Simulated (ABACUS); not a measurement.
# A series of single points on HoP

System: HoP (Fm-3m, 2 atoms in the cell).
Method: Kohn-Sham DFT of a periodic cell, PBE, PseudoDojo NC SR 0.4.1 PBE standard, lanthanides 3+ (f in core), spin-polarised (ABACUS 3.10.1).

The 7 runs differ only in the geometry, by an even scaling of the cell at fixed fractional positions. The structure derives from an entry of the Crystallography Open Database.

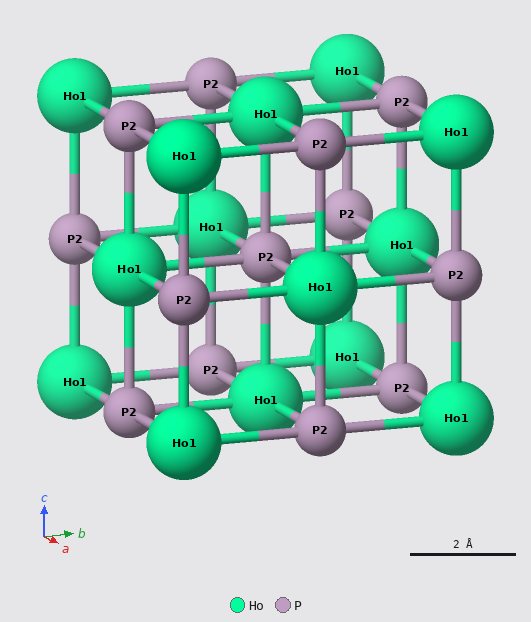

Figure 1. The structure of run 4 (ball-and-stick view of the cell 4 times as large as that of the calculation, set on its symmetry axes, seen slightly off an axis; atoms are numbered from 1 in the order of the input).

### The input of run 4
```
INPUT_PARAMETERS
suffix              HoP
calculation         scf
basis_type          pw
pseudo_dir          ./
symmetry            1
dft_functional      pbe
ecutwfc             50
pseudo_rcut         10
nspin               2
nbands              12
ks_solver           dav
smearing_method     fd
smearing_sigma      0.00367493
scf_thr             1e-08
scf_nmax            100
mixing_type         broyden
mixing_beta         0.4
cal_force           1
cal_stress          1
kpar                4
```

### File STRU of run 4
```
ATOMIC_SPECIES
Ho 164.9303 Ho.upf
P 30.9738 P.upf

LATTICE_CONSTANT
1.8897261246

LATTICE_VECTORS
0.0000000000 2.8100000000 2.8100000000
2.8100000000 0.0000000000 2.8100000000
2.8100000000 2.8100000000 0.0000000000

ATOMIC_POSITIONS
Direct

Ho
0.0
1
0.0000000000 0.0000000000 0.0000000000 1 1 1 mag 0

P
0.0
1
0.5000000000 0.5000000000 0.5000000000 1 1 1 mag 0
```

### File KPT of run 4
```
K_POINTS
0
Gamma
8 8 8 0 0 0
```

Command:
```bash
OMP_NUM_THREADS=1 mpirun -np 4 abacus > log
```

Run 3 differs from it as follows:
```diff
-0.0000000000 2.8100000000 2.8100000000
-2.8100000000 0.0000000000 2.8100000000
-2.8100000000 2.8100000000 0.0000000000
+0.0000000000 2.7911403713 2.7911403713
+2.7911403713 0.0000000000 2.7911403713
+2.7911403713 2.7911403713 0.0000000000
```

### Results, with one run withheld

| run | volume per atom (Å³) | free energy per atom, from the lowest run given (meV) | pressure (GPa) |
| --- | --- | --- | --- |
| 1 | 20.857 | 25.55 | 6.31 |
| 2 | 21.301 | 11.23 | 4.04 |
| 3 | 21.744 | ? | ? |
| 4 | 22.188 | 0.00 | 0.12 |
| 5 | 22.632 | 2.01 | −1.57 |
| 6 | 23.076 | 8.45 | −3.09 |
| 7 | 23.519 | 18.90 | −4.46 |

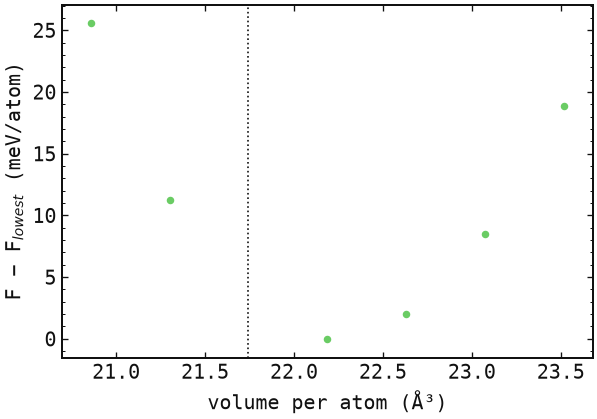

Figure 2. Free energy per atom of the runs given; the dotted line marks run 3.

What should run 3 give?

A cubic polynomial in V^(−2/3) (the Birch–Murnaghan form), fitted to the 6 runs given, misses them by at most 0.01 meV per atom. With x = V^(−2/3) − 0.12649 Å⁻², it reads F = −0.0091785 − 44.312 x + 8.5741e+05 x² − 76419 x³ (meV per atom). At run 3 it gives 2.92 meV per atom, and the run itself gives 2.90. The slope of the fit gives a pressure −dF/dV of 2.00 GPa there, and the run prints 1.98 GPa. The fit has its minimum at 22.222 Å³ per atom, where V d²F/dV² gives 88 GPa: the bulk modulus at this level, since symmetry fixes the shape and the positions.

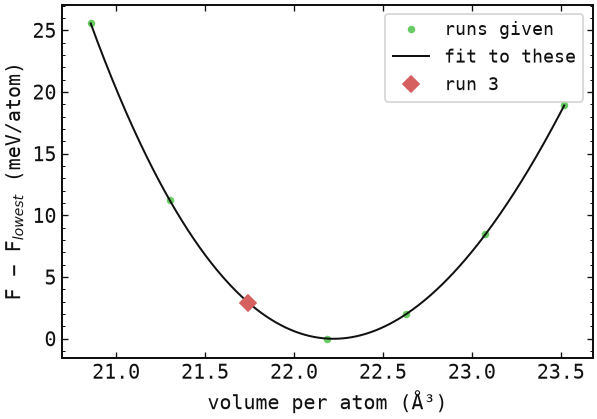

Figure 3. The fit and the withheld run.

### Some lines of the output (run 3)
```
[...]
 E_Fermi        0.7293100263         9.9227719658
 E_Fermi        0.7365745282         10.0216105857
 E_Fermi        0.7378061060         10.0383670612
 E_Fermi        0.7370388753         10.0279283518
 E_Fermi        0.7373169620         10.0317119146
 E_Fermi        0.7374893515         10.0340573950
 E_Fermi        0.7376059318         10.0356435516
 E_Fermi        0.7376435030         10.0361547331
 E_KS(sigma->0) -102.3922438804      -1393.1179477789
 E_Fermi        0.7376326729         10.0360073830
 final etot is -1393.1188925 eV
 EFERMI = 10.036007383 eV
 TOTAL-PRESSURE: 19.825725 KBAR
 !FINAL_ETOT_IS -1393.1188924655423307 eV
```

Notes: Points of doubt noted for this run: f electrons in core.

Cost: 7 timed runs behind this (PBE equation of state; inputs of 2 atoms) took 10 to 12 s of wall time each (median 10 s), on 4 MPI ranks of Intel Xeon Platinum 8259CL (Skylake/Cascade Lake). The hosts were shared with other jobs.
